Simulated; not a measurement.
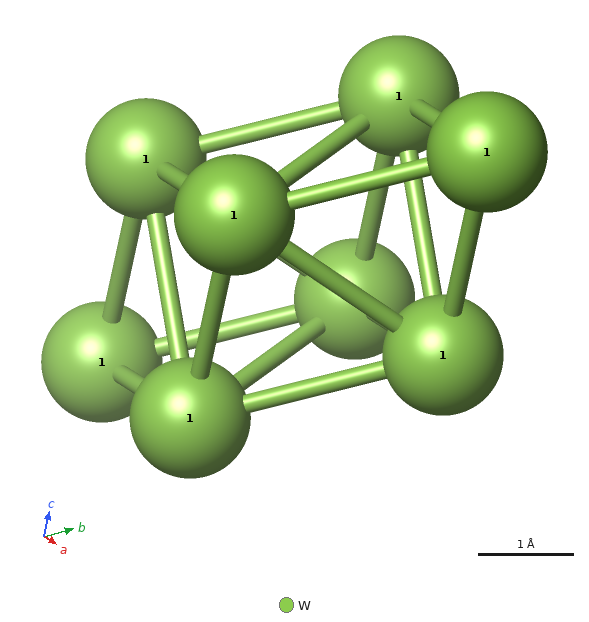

The structure (ball-and-stick view of the reduced cell, seen slightly off an axis; atoms are numbered from 1 in the order of the input). Near neighbours in the crystal (not all of them lie inside the picture): W has 12 W at 2.86 to 2.89 Å.

## Band-structure calculation of W

The run: band-structure calculation of W (R-3m, 1 atom in the cell). Method and program: DFT, LDA, all-electron LAPW, scalar-relativistic, no spin polarisation.

The structure derives from an entry of the Crystallography Open Database. It belongs to a series of runs on one base structure; here: equal xy, yz and zx shear strains of +1 %. Figures and captions count atoms from 1; the log counts them from 0 in places.

### Input file
```yaml
crystal:
  lattice:
    - [0.0203, 2.04015, 2.04015]
    - [2.04015, 0.0203, 2.04015]
    - [2.04015, 2.04015, 0.0203]
  atoms:
    - { symbol: W, position: [0.0, 0.0, 0.0] }
kpoints:
  mp_grid: { grid: [14, 14, 14] }
  band_path:
    path:
      - [0.0, 0.0, 0.0]
      - [0.5, 0.5, 0.5]
      - [0.247543133, 0.5, 0.752456867]
      - [-0.247543133, 0.247543133, 0.5]
      - [0.0, 0.0, 0.5]
      - [0.0, 0.0, 0.0]
      - [-0.3737715665, 0.0, 0.3737715665]
      - [0.0, 0.3737715665, 0.6262284335]
      - [0.0, 0.5, 0.5]
    npoints: 5
scf:
  occupations: { method: fermi_dirac, width: 0.05 }
hamiltonian:
  xc: lda
  pseudopotentials: { kind: all_electron, lapw: { basis_error: 0.00025 } }
output:
  forces: true
  stress: true
  eigenvalues: true
```

Machine: 1 thread of Intel Xeon (Sapphire Rapids), 64 GiB of memory available, shared host.

Launch command:
```bash
dft run input.yaml --threads 1 --pin off --max-ram 3072MiB --backend cpu --events-out ev --progress --plain --runs-dir out
```

### Log
```
LAPW: plane waves up to 8.854 Å⁻¹, error target 2.5e-4 eV per atom; small_component_spin mean_spin; W in spheres of 1.428 Å, 44 of its electrons in bands, Dirac shells [] (how accurate: hamiltonian.pseudopotentials.lapw.basis_error, Limitations)
Engine: dft, x86_64-unknown-linux-gnu
Pseudopotentials: kind: all_electron
Pseudopotential: W, LAPW, valence charge 44, lapw/all_electron/scalar/gaussian/W, Koelling and Harmon's equation, gaussian nucleus
Functional definition: SPW92
  exchange = slater_x
  correlation = pw_c
Crystal: 1 atoms, lattice volume = 16.730 Å³
Basis set: ecut = 298.64746177842204 eV, 181 PW (Γ), exchange–correlation at level 2
Bands: 27, of which v1, the nominal top of the filled ones, is band 22 counted from 1 (21 counted from 0)
Symmetry: 12 space group operations
Space group: R-3m (ITA 166), of the structure as read, at distance tolerance 2.6e-5 Å
k-points: 288 of 2744
Non-local potential: W, projectors of the file, none
Initial density: superposition of atomic densities (chi_scale 0.1, normalization cell)
Initial wavefunctions: plane waves of lowest kinetic energy (no species holds an atomic orbital)
Functional: x = slater, c = lda
iter 1 solved again at ethr=1.86e-4 eV; its pass at ethr=1.00e-1 eV (dr2=8.16e-2 eV) is discarded
SCF iter   1: F=—  HF=-438947.093452 eV  |F-HF|=—  |Δ(HF+E_count)|=         —  Δρ=3.03e-2  dr2=8.20e-2  ethr=1.86e-4  ⟨swp⟩=3.0  Hψ=47932  notcnv=0
preconditioner: auto → Kerker (q_TF=auto, 3.205 Å⁻¹)  [metal: Δε(μ)=0.007 eV  Ē_g=31.074 eV  σ=0.050 eV  W_gap=0.03  n_scr=14 (ndim 8)  ℏωp=46.3 eV  f_vac=0.000  D(μ)=1.20/eV (n_scr^D=14)]
SCF iter   2: F=—  HF=-438946.894548 eV  |F-HF|=—  |Δ(HF+E_count)|=   1.99e-1  Δρ=1.48e-2  dr2=2.40e-2  ethr=1.86e-4  ⟨swp⟩=2.0  Hψ=24226  notcnv=0
SCF iter   3: F=—  HF=-438946.878545 eV  |F-HF|=—  |Δ(HF+E_count)|=   1.60e-2  Δρ=9.66e-3  dr2=1.14e-2  ethr=5.46e-5  ⟨swp⟩=2.0  Hψ=22495  notcnv=0
SCF iter   4: F=—  HF=-438946.874590 eV  |F-HF|=—  |Δ(HF+E_count)|=         —  Δρ=5.55e-3  dr2=4.30e-3  ethr=2.60e-5  ⟨swp⟩=2.0  Hψ=22347  notcnv=0
the basis was enlarged: its passes take 1.4 MiB over the memory plan, 1 of 1 planned eigensolver slots
iter 5 solved again at ethr=7.40e-7 eV; its pass at ethr=9.76e-6 eV (dr2=3.26e-4 eV) is discarded
SCF iter   5: F=—  HF=-438946.874396 eV  |F-HF|=—  |Δ(HF+E_count)|=   1.94e-4  Δρ=1.40e-3  dr2=3.25e-4  ethr=7.40e-7  ⟨swp⟩=2.0  Hψ=38596  notcnv=0
SCF iter   6: F=—  HF=-438946.874409 eV  |F-HF|=—  |Δ(HF+E_count)|=   1.35e-5  Δρ=3.56e-4  dr2=1.91e-5  ethr=7.39e-7  ⟨swp⟩=2.0  Hψ=22854  notcnv=0
SCF iter   7: F=—  HF=-438946.874408 eV  |F-HF|=—  |Δ(HF+E_count)|=   9.84e-7  Δρ=1.00e-4  dr2=1.83e-6  ethr=4.35e-8  ⟨swp⟩=2.0  Hψ=22854  notcnv=0
SCF iter   8: F=—  HF=-438946.874408 eV  |F-HF|=—  |Δ(HF+E_count)|=   3.40e-7  Δρ=2.64e-5  dr2=1.10e-7  ethr=4.16e-9  ⟨swp⟩=2.0  Hψ=22854  notcnv=0
SCF iter   9: F=-438946.874408 eV  HF=-438946.874408 eV  |F-HF|=4.25e-9  |Δ(HF+E_count)|=   2.17e-8  Δρ=9.11e-6  dr2=1.09e-8  ethr=2.50e-10  ⟨swp⟩=2.0  Hψ=22854  notcnv=0
SCF 1 converged in 9 iterations: F = -438946.874408 eV  dr2 = 1.09e-8
NSCF: frozen V_eff on 41 k-points
SCF converged after 9 iterations
Free energy (F): -438946.874408 eV
Harris-Foulkes:  -438946.874408 eV  (|F-HF|=4.25e-9)
Internal energy: -438946.864838 eV  (E = F + TS)
E sigma→0 (E₀):  -438946.869623 eV
Entropy (-TS):   -0.009570 eV (-9.570 meV/atom)
Fermi energy:    26.639899 eV
--- Per-component energies (eV) ---
  E_band       = -4428.514802
  E_kinetic    = 491461.931020
  E_xc         = -8575.355867
  E_electrostatic = -921833.439991  (all electrons and nuclei)
  E_smearing   = -0.009570  (= −TS)
  E_closure    = 0.000000  (closes the sum)
  E_atoms      = -438934.780873  (free atoms, spherical and without spin; not in F)
  Σ components = -438946.874408   (vs F -438946.874408, Δ=0.00e0)
  Basis errors (estimates in eV, not in F): energy 5.5e-5 per atom: plane waves 4.6e-5 (2.3e-5 summed), levels above the bands 9.3e-111, relativity 6.3e-9, radial functions 8.6e-6, core shells 6.3e-9; eigenvalues (radial functions only) 1.0e-6; not estimated: angular momenta, meshes, grids; target (lapw.basis_error) 2.5e-4; muffin-tin radii W 1.428 Å
--- Forces (eV/Å), atoms counted from 1 ---
  atom   1  W      0.00000000     0.00000000     0.00000000
  max |Σ_I F_I| component: 1.31e-31 eV/Å
--- Stress (GPa, compression-positive) ---
      -17.602055       1.256553       1.256553
        1.256553     -17.602055       1.256553
        1.256553       1.256553     -17.602055
  P = ⅓ Tr σ = -17.6021 GPa (-176.021 kbar)
--- Band table (eV; the first three rows and the last of 288) ---
  k-point 0: bands = ["-389.9816", "-389.9803", "-389.9803", "-205.5938", "-205.5938", "-205.5726", "-205.5726", "-205.5690", "-46.9495", "-10.6575", "-10.6165", "-10.6165", "-1.1970", "-1.1970", "-1.1922", "-1.1803", "-1.1497", "-1.1497", "-1.1438", "17.8172", "25.9216", "26.1788", "26.1788", "29.1025", "29.1025", "39.5259", "44.3021"]
  k-point 1: bands = ["-389.9816", "-389.9803", "-389.9803", "-205.5938", "-205.5938", "-205.5726", "-205.5726", "-205.5690", "-46.9446", "-10.6843", "-10.6547", "-10.6245", "-1.1972", "-1.1961", "-1.1913", "-1.1789", "-1.1515", "-1.1499", "-1.1454", "18.0383", "25.9404", "26.0945", "26.2889", "29.0056", "29.0110", "39.9616", "43.6960"]
  k-point 2: bands = ["-389.9816", "-389.9803", "-389.9803", "-205.5938", "-205.5938", "-205.5726", "-205.5726", "-205.5690", "-46.9307", "-10.8392", "-10.6797", "-10.6467", "-1.1980", "-1.1934", "-1.1886", "-1.1749", "-1.1566", "-1.1527", "-1.1478", "18.6620", "25.5921", "26.2863", "26.5453", "28.8342", "28.8534", "40.9475", "42.3270"]
  k-point 287: bands = ["-389.9816", "-389.9803", "-389.9803", "-205.5938", "-205.5938", "-205.5726", "-205.5726", "-205.5690", "-46.8575", "-11.7022", "-10.7515", "-10.7515", "-1.1997", "-1.1913", "-1.1913", "-1.1702", "-1.1702", "-1.1513", "-1.1423", "21.1518", "25.9272", "25.9272", "27.2251", "31.4712", "31.4712", "36.4013", "39.2618"]
```

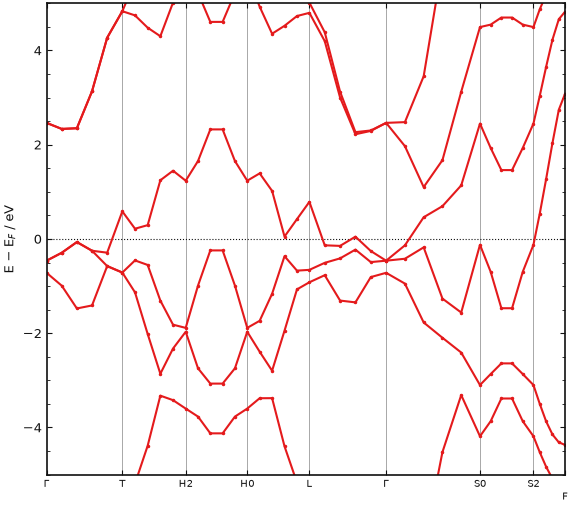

Band structure along Γ–T–H2–H0–L–Γ–S0–S2–F, with energies from the Fermi level. Bands cross the Fermi level: a metal at this level of theory.

### Summary

| quantity | value |
| --- | --- |
| outcome | converged |
| space group (tolerance 0.01 Å) | R-3m (166) |
| electrons in bands | 44 |
| free energy | −438946.8744 eV |
| Fermi energy | 26.640 eV |
| pressure | −17.60 GPa |
| electronic character | metal |
| largest force (length of the vector) | under 0.001 eV/Å |
| wall time | 39 s |
| peak memory | 0.65 GiB |

### Notes

Spin–orbit coupling is left out, which matters for W. The cell is under a tension of 17.6 GPa at this level, so it is not at its volume of zero pressure.
